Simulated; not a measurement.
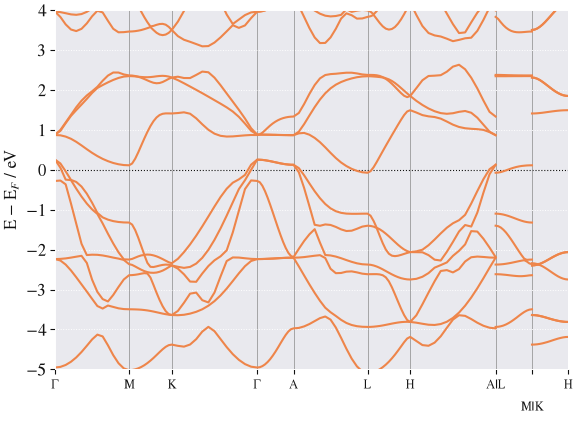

Band structure. Energies are counted from the Fermi level.

Q: Which Bravais lattice do the labels of the path belong to?

A: A hexagonal (primitive) lattice: the path Γ–M–K–Γ–A–L–H–A|L–M|K–H runs through the special points of its Brillouin zone.

System: CdI2-type HfTe2, space group P-3m1, 3 atoms in the cell.

```
Hf Te
1.0
     3.99240    0.00000    0.00000
    -1.99620    3.45752    0.00000
     0.00000    0.00000    7.03236
Hf Te
1 2
Direct
  0.00000 0.00000 0.00000
  0.66667 0.33333 0.75270
  0.33333 0.66667 0.24730
```

Computed with an electronic-structure code: RPBE, built-in PAW, no spin polarisation, no spin-orbit coupling, 8×8×4 k mesh, 420 eV cutoff, Fermi-Dirac smearing of 0.05 eV.

Q: Metal, semiconductor or insulator?

A: A metal: bands cross the Fermi level along this path.

Q: Which levels at K lie nearest to the Fermi level?

A: At K the nearest levels lie 2.34 eV below and 1.41 eV above the Fermi level.

Q: By band count a gap could open at this filling. What closes it?

A: The last band that the electron count would fill rises to 0.25 eV above the Fermi level at Γ, leaving holes there, and the next band dips to 0.08 eV below it at L, holding electrons: an overlap of 0.33 eV.

Spin-orbit coupling is left out, which matters for Hf and Te. The PAW data sets were made with another functional. The cell is a database's computed one.

The RPBE band structure behind this (3 atoms in its input) took 14 s of wall time on 2 threads of Intel Xeon at 2.5 GHz (Skylake/Cascade Lake), with a peak memory of 0.51 GiB. The command was `dft run input.yaml --threads 2 --pin off --max-ram 5632MiB --backend cpu --events-out ev --progress --plain --runs-dir out`. The host was shared, and the program was a development build.
